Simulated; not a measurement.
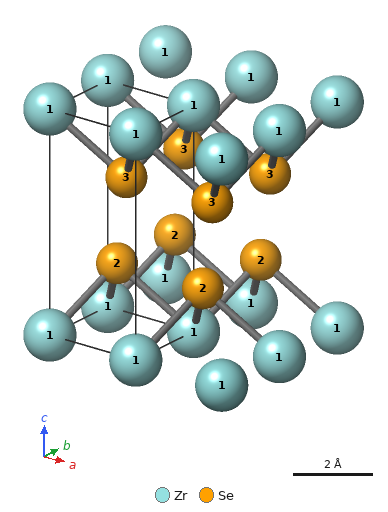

This is the input geometry for a relaxation of crystalline ZrSe2 (set up in P-3m1). The picture is a ball-and-stick view of the cell of the calculation, repeated 2 × 2 × 1 with one cell outlined, seen slightly off an axis.

All numbers below come from DFT PBE+D3(BJ), scalar-relativistic, plane waves, PAW; settings changed.

Input file:
```yaml
crystal:
  lattice:
    - [3.6710396674, 0.0, 0.0]
    - [-1.8355198337, 3.1792136103, 0.0]
    - [0.0, 0.0, 5.8772410753]
  atoms:
    - { symbol: Zr, position: [0.0, 0.0, 0.0] }
    - { symbol: Se, position: [0.3333333333, 0.6666666667, 0.2701979557] }
    - { symbol: Se, position: [0.6666666667, 0.3333333333, 0.7298020443] }
basis:
  ecutwfc: 420
  xc_grid: 1
kpoints:
  mp_grid: { grid: [15, 15, 8] }
hamiltonian:
  xc: pbe
  dispersion: d3bj
scf:
  occupations: { method: gaussian, width: 0.1 }
output:
  forces: true
  eigenvalues: true
  stress: true
relax:
  adjacent_minimum: "off"
  f_tol: 0.01
  max_steps: 30
  cell: { stress_tol: 0.1, fix: [volume] }
```

Command:
```bash
dft run input.yaml --threads 1 --pin off --max-ram 2560MiB --backend cpu --events-out ev --progress --plain --runs-dir out
```

> Where does the relaxation end?

The largest moves relative to the cell, 0.031 Å, are those of Se2 and Se3. Se3 goes along −c. Zr stays in place. The drawn cell changes at constant volume: a = b 3.671 → 3.682 Å (+0.3 %), c 5.877 → 5.842 Å (−0.6 %). Among the contacts that change: Zr1–Se2 2.648 → 2.666 Å. The space group stays P-3m1 (No. 164). Over 1 accepted move (3 points after the start) the energy falls by 3.5 meV per atom. Largest force component: 0.35 eV/Å at the start, 0.0074 eV/Å at the end. The pressure goes from 4.11 to 2.53 GPa. The line search rejected the trial step at point 1 of the run. At 1 point the geometry stayed and the basis and grid were re-selected for the new cell (energy shift of less than 0.05 meV per atom at most each time).

Timing: the run behind this (3 atoms in its input) needed 32 s on one thread of AMD EPYC 9R45 (Zen 5). The host was shared, and the program was a development build.
